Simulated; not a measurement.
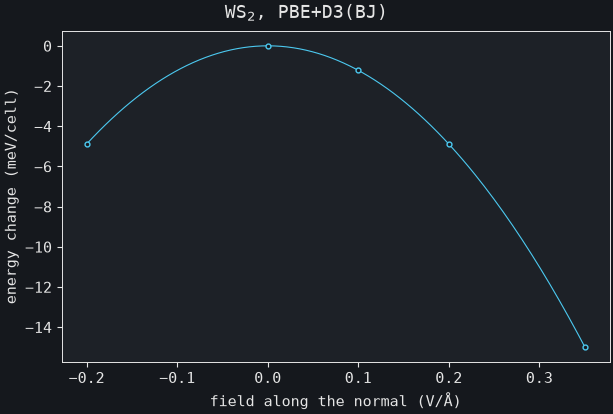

The figure shows the energy change against field along the normal for WS₂ (a slab or sheet, periodic in two directions).

Structure:
```yaml
crystal:
  lattice:
    - [3.15974, 0.00000, 0.00000]
    - [-1.57987, 2.73642, 0.00000]
    - [0.00000, 0.00000, 32.29053]
  atoms:
    - { symbol: S, position: [0.33333, 0.66667, 0.45120] }
    - { symbol: W, position: [0.66667, 0.33333, 0.50001] }
    - { symbol: S, position: [0.33333, 0.66667, 0.54881] }
```

How it was computed, with an electronic-structure code: a free-standing sheet in an external electric field along +c, atoms held, the sheet is isolated along c, plane waves with PAW datasets, Γ-centred k mesh. Level: PBE with D3(BJ), no spin polarisation.

| setting | value |
| --- | --- |
| wave cutoff | 420 eV |
| k mesh | 12×12×1 |
| occupations | Gaussian |
| smearing width | 0.02 eV |
| cell kind | slab |
| boundary | isolated |

### What polarisability and permanent dipole follow from the curve?

A parabola through the points at small field, E = −pF − αF²/2, gives a polarisability α of 0.24 e·Å²/V per cell and a dipole p of 0.000 e·Å, zero within the fit.

### How does the energy change depend on the field?

Among the computed points it is highest at 0.00 V/Å and falls on both sides, to −4.89 meV/cell at −0.20 V/Å and −14.97 meV/cell at 0.35 V/Å, as the field polarises the system.

Caveats: xc potential rough in thin density.

Time and hardware: 4 timed runs behind this (PBE+D3(BJ) single point; inputs of 3 atoms) took 13 to 14 s of wall time each, on one thread of AMD EPYC 7R43 (Zen 3). Launch command: `dft run input.yaml --threads 1 --pin off --max-ram 2560MiB --backend cpu --events-out ev --progress --plain --runs-dir out`. The hosts were shared, so the times are rough. The program was a development build.
